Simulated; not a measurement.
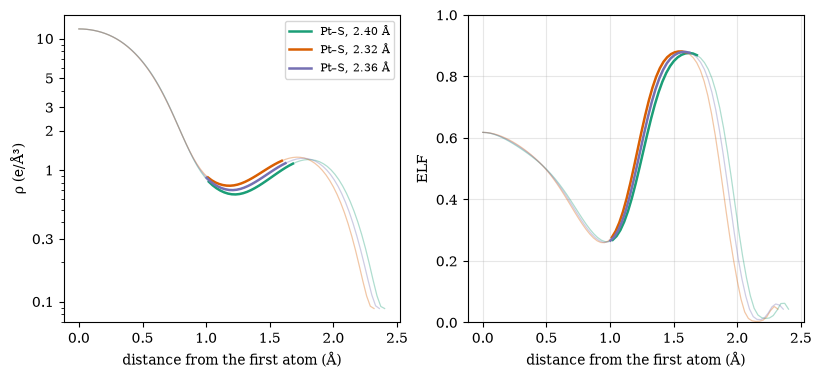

Figure 1: PtS₂. Valence pseudo-density and ELF along straight lines between neighbouring atoms. Thin, pale parts lie inside the atomic spheres.

Space group P-1; not relaxed (largest force 0.6 eV/Å); PAW files of the earlier set (soft_1).

The calculation used DFT LDA+D3(BJ), scalar-relativistic, plane waves, PAW.

The density is the valence pseudo-density of a PAW calculation; it isn't the true density close to the nuclei.

```
CELL_PARAMETERS angstrom
3.53838 0.00000 0.00000
-1.76919 -3.06433 0.00000
0.00000 0.00000 -4.28547
ATOMIC_POSITIONS crystal
Pt 0.00000 0.00000 0.00000
S 0.65093 0.33333 0.72394
S 0.34907 0.66667 0.27606
```

> Compare the contacts.

Pt–S (2.40 Å): ρ at the midpoint is about 0.65 e/Å³; the ELF peaks at about 0.90 in the valence shell of S, 0.8 Å from its nucleus, and is about 0.45 at the midpoint.
Pt–S (2.32 Å): the density is about 0.76 e/Å³ at the midpoint; the ELF peaks at about 0.90 in the valence shell of S, 0.8 Å from its nucleus, and is about 0.45 at the midpoint.
Pt–S (2.36 Å): ρ at the midpoint is about 0.71 e/Å³; the ELF peaks at about 0.90 in the valence shell of S, 0.8 Å from its nucleus, and is about 0.45 at the midpoint.

Cost: a run of the LDA+D3(BJ) single point behind this (3 atoms in its input) took 53 s on one thread of Arm Neoverse V2, with a peak memory of 0.91 GiB. Command: `dft run input.yaml --threads 1 --pin off --max-ram 2048MiB --backend cpu --events-out ev --progress --plain --runs-dir out`. The host was shared with other jobs. The program was a development build.
